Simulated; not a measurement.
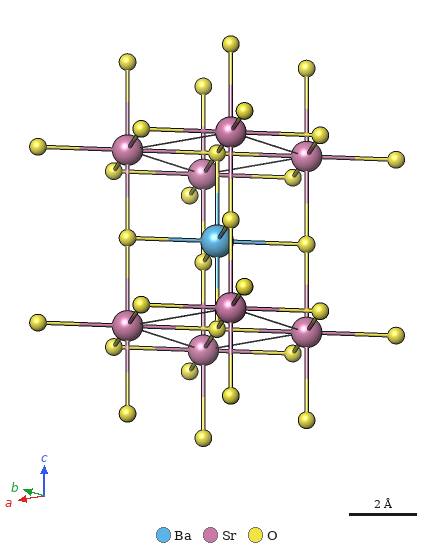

This is a symmetric starting cell of BaSrO2. Style: ball-and-stick. Shown: the cell of the calculation, from a free direction.

Computed with DFT PBE, scalar-relativistic, plane waves, PAW. Settings: plane-wave cutoff 420 eV; k-point mesh 8 × 8 × 6; occupations gaussian; smearing width 0.02 eV; no spin polarisation.

The variant: The cell is strained by +2.7 % along c and +1.2 % across it (volume +5.2 %), the atoms keeping their fractional coordinates. No relaxation follows. The starting cell wasn't computed here and needn't be at equilibrium, so pressure and forces aren't due to the change alone.

Question: What does the calculation give for the changed structure?

Answer: The pressure is −4.3 GPa (not all of it need come from the change, since the unchanged cell can be under pressure at this level too). The principal stresses (compression positive) are −4.8 GPa along c and −4.0 GPa across it. All forces vanish by symmetry. Near-neighbour distances before and after: Ba–O 2.716 → 2.750 to 2.787 Å, O–Sr 2.716 → 2.750 to 2.787 Å. The space group stays P4/mmm (No. 123).

Drawn alike, the variant:

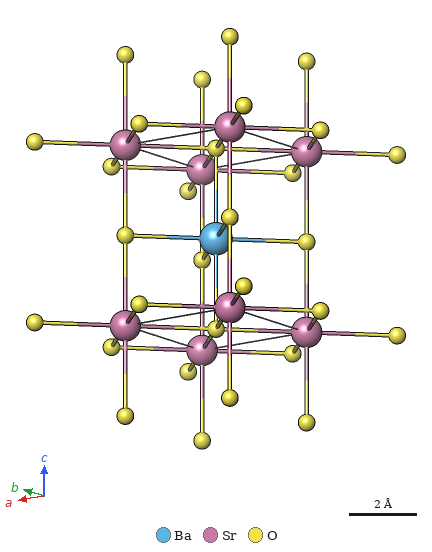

Cost: the PBE single point behind this (4 atoms in its input) needed 12 s (wall time) on one thread (processor not recorded). The command was `dft run input.yaml --threads 1 --pin off --max-ram 1331MiB --backend cpu --events-out ev --progress --plain --runs-dir out`. The program was a development build.
